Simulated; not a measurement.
A series of calculations on MnHg

**1. Relaxation**

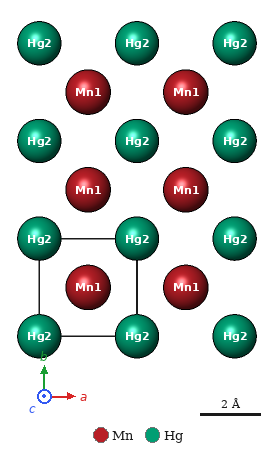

This is the input geometry for a relaxation of a crystal of MnHg (set up in P4/mmm). Style: spheres-only. Shown: the cell of the calculation, repeated 2 × 3 × 1 with one cell outlined, along the c axis.

Computed with DFT PBE, scalar-relativistic, plane waves, PAW.

The input:
```yaml
crystal:
  lattice:
    - [3.288, 0.0, 0.0]
    - [0.0, 3.288, 0.0]
    - [0.0, 0.0, 3.313]
  atoms:
    - { symbol: Mn, position: [0.5, 0.5, 0.5], spin: 4.23 }
    - { symbol: Hg, position: [0.0, 0.0, 0.0] }
basis:
  ecutwfc: 420
kpoints:
  mp_grid: { grid: [12, 12, 12] }
hamiltonian:
  xc: pbe
scf:
  occupations: { method: gaussian, width: 0.1 }
output:
  forces: true
  stress: true
  eigenvalues: true
  populations: true
magnetization:
  spin_polarized: true
relax:
  adjacent_minimum: "off"
  f_tol: 0.005
  max_steps: 80
  cell: { stress_tol: 0.05 }
```

Predict the outcome.

No atom moves by more than 0.005 Å relative to the cell. Cell: a = b 3.288 → 3.322 Å (+1.0 %), c 3.313 → 3.328 Å (+0.5 %). Volume +2.6 %. Near-neighbour distances that change, for instance: Mn1–Hg2 2.855 → 2.879 Å. The space group (tolerance 0.01 Å) goes from P4/mmm (No. 123) to Pm-3m (No. 221). After 3 accepted moves (4 points after the start) the energy has fallen by 2.9 meV per atom. All forces vanish by symmetry, so only the cell relaxes. Pressure: 2.02 GPa at the start and 0.00 GPa at the end. The SCF was repeated once at an unchanged geometry on a basis and grid sized afresh for the cell, which shifted the energy by 0.2 meV per atom at most.

After the run, drawn alike:

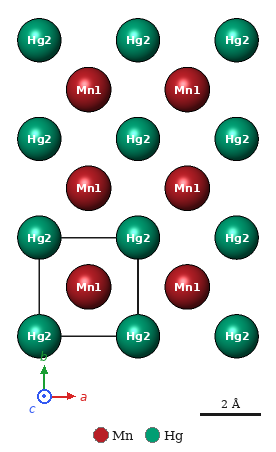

**2. Relaxation**

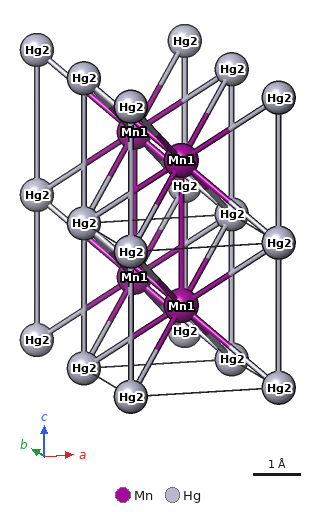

Starting structure of crystalline MnHg (set up in P4/mmm). The picture is a ball-and-stick view of the cell of the calculation, repeated 1 × 2 × 2 with one cell outlined, seen slightly off an axis.

Case: uniaxial strain along c of -4.0 %; a, b and atoms relaxed.

Level of theory: DFT PBE, scalar-relativistic, plane waves, PAW.

Input file:
```yaml
crystal:
  lattice:
    - [3.355267483, 0.0, 0.0]
    - [0.0, 3.355267483, 0.0]
    - [0.0, 0.0, 3.195183777]
  atoms:
    - { symbol: Mn, position: [0.5, 0.5, 0.5], spin: 4.3 }
    - { symbol: Hg, position: [0.0, 0.0, 0.0] }
basis:
  ecutwfc: 420
kpoints:
  mp_grid: { grid: [12, 12, 12] }
hamiltonian:
  xc: pbe
scf:
  occupations: { method: gaussian, width: 0.1 }
output:
  forces: true
  stress: true
  eigenvalues: true
  populations: true
magnetization:
  spin_polarized: true
relax:
  adjacent_minimum: "off"
  f_tol: 0.008
  max_steps: 40
  cell: { stress_tol: 0.015, fix: [c, angles] }
```

> Where does the relaxation end?

Over 3 accepted moves (5 points after the start) the energy falls by 1.1 meV per atom. All forces vanish by symmetry, so only the cell relaxes. Pressure: 1.57 GPa at the start and 0.32 GPa at the end. At 2 points the geometry stayed and the basis and grid were re-selected for the new cell (energy shift of 0.1 meV per atom at most each time). No atom moves by more than 0.005 Å relative to the cell. The volume changes by +1.6 %, with a = b 3.355 → 3.382 Å (+0.8 %), c unchanged at 3.195 Å. Some distances before and after: Mn1–Hg2 2.860 → 2.876 Å. The space group stays P4/mmm (No. 123). The run took roughly 60 core-seconds on a shared host.

Step by step:

| step | E − E(0), meV/atom | pressure, GPa | volume, Å³/atom | note |
| --- | --- | --- | --- | --- |
| 0 | 0.00 | 1.57 | 17.985 |  |
| 1 | -0.78 | -0.19 | 18.393 |  |
| 2 | -1.03 | 0.31 | 18.274 |  |
| 3 | -1.14 | 0.30 | 18.274 | same geometry, new basis |
| 4 | -1.15 | 0.32 | 18.270 |  |
| 5 | -1.14 | 0.32 | 18.270 | same geometry, new basis |

**3. Series**

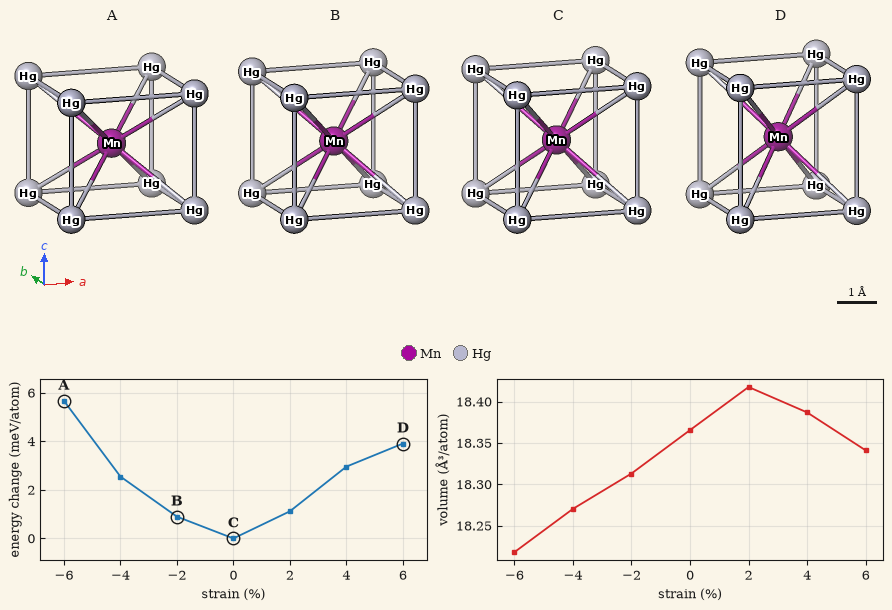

Members of a series of calculations on a crystal of MnHg (set up in P4/mmm), marked on the first curve. The picture is a ball-and-stick view of the cell of the calculation, seen slightly off an axis.

All numbers below come from DFT PBE, scalar-relativistic, plane waves, PAW. Set-up: plane-wave cutoff 420 eV; k-point mesh 12 × 12 × 12; occupations gaussian; smearing width 0.1 eV; collinear spin.

Question: Describe the series.

Answer: Uniaxial strain along c; a, b and atoms relaxed. A (strain −6.0 %): energy change 5.7 meV/atom, volume 18.22 Å³ per atom. B (strain −2.0 %): energy change 0.9 meV/atom, volume 18.31 Å³ per atom. C (strain 0.0 %): energy change 0.0 meV/atom, volume 18.37 Å³ per atom. D (strain 6.0 %): energy change 3.9 meV/atom, volume 18.34 Å³ per atom. The rest compares A with D. The volume changes by +0.7 %, with a = b 3.413 → 3.225 Å (−5.5 %), c 3.129 → 3.528 Å (+12.8 %). Among the bonded contacts that change: Mn–Mn 3.129 → 3.528 Å, Hg–Hg 3.129 → 3.528 Å, Mn–Mn 3.413 → 3.225 Å.
